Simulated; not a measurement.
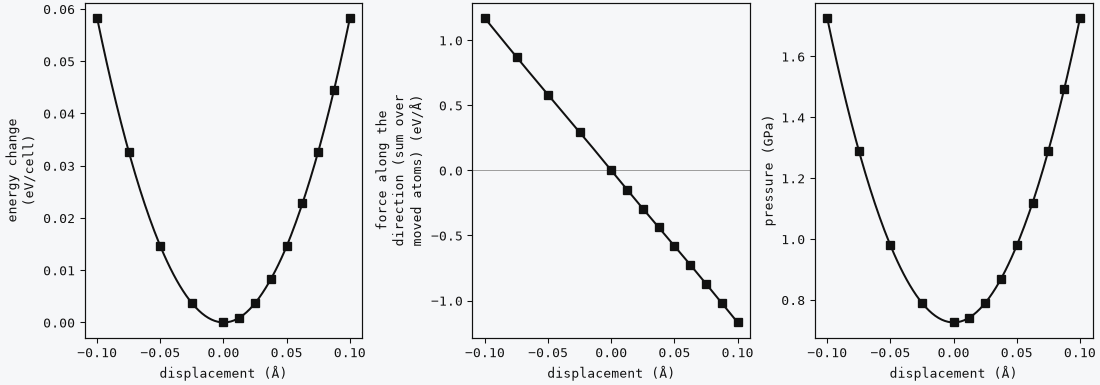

The picture above shows the energy change, force along the direction (sum over moved atoms) and pressure against displacement for HfN, space group F-43m (No. 216).

Starting cell:
```
CELL_PARAMETERS angstrom
0.00000 2.45482 2.45482
2.45482 0.00000 2.45482
2.45482 2.45482 0.00000
ATOMIC_POSITIONS crystal
Hf 0.00000 0.00000 0.00000
N 0.75000 0.75000 0.75000
```

Method: all atoms of one element of a crystal moved along a line, all else fixed, by plane-wave density functional theory with PAW datasets, free energies less that of the undisturbed cell, pressure positive in compression; scalar-relativistic. Level: PBE, no spin polarisation.

- wave cutoff: 420 eV
- k mesh: 16×16×16
- occupations: Gaussian
- smearing width: 0.15 eV
- k shift: (0, 0, 0) (mesh steps)
- start: as given
- moved element: Hf
- direction: (0, 0, 1) (Cartesian unit vector)

The points at displacement −0.075, −0.025, 0.05 and 0.1 follow from computed ones by symmetry.

### Is the starting structure at a minimum along this coordinate?

Yes: the energy rises on both sides of the starting structure, which is therefore a minimum along this path.

### What does the force along the direction (sum over moved atoms) do across the range?

It falls from 1.17 eV/Å at displacement −0.1000 Å to −1.17 eV/Å at 0.1000 Å, and changes sign near 0.000 Å.

### Read off the course of the pressure.

It goes from 1.725 GPa at displacement −0.1000 Å to 1.725 GPa at 0.1000 Å, not monotonically, with a low of 0.726 GPa at 0.0000 Å.

### What does the calculation give for the harmonic force constant k (E = k x²/2 near the start)?

11.8 eV/Å².

Keep in mind: no spin polarisation, a magnetic state may lie lower; reference crystal is not relaxed.

Cost: 9 of the runs behind this (PBE single point; inputs of 2 atoms) needed 16 to 74 s of wall time each (median 45 s), on one thread of Intel Xeon at 2.7 GHz. Launch command: `dft run input.yaml --threads 1 --pin off --max-ram 2560MiB --backend cpu --events-out ev --progress --plain --runs-dir out`. The hosts were shared, and the program was a development build.
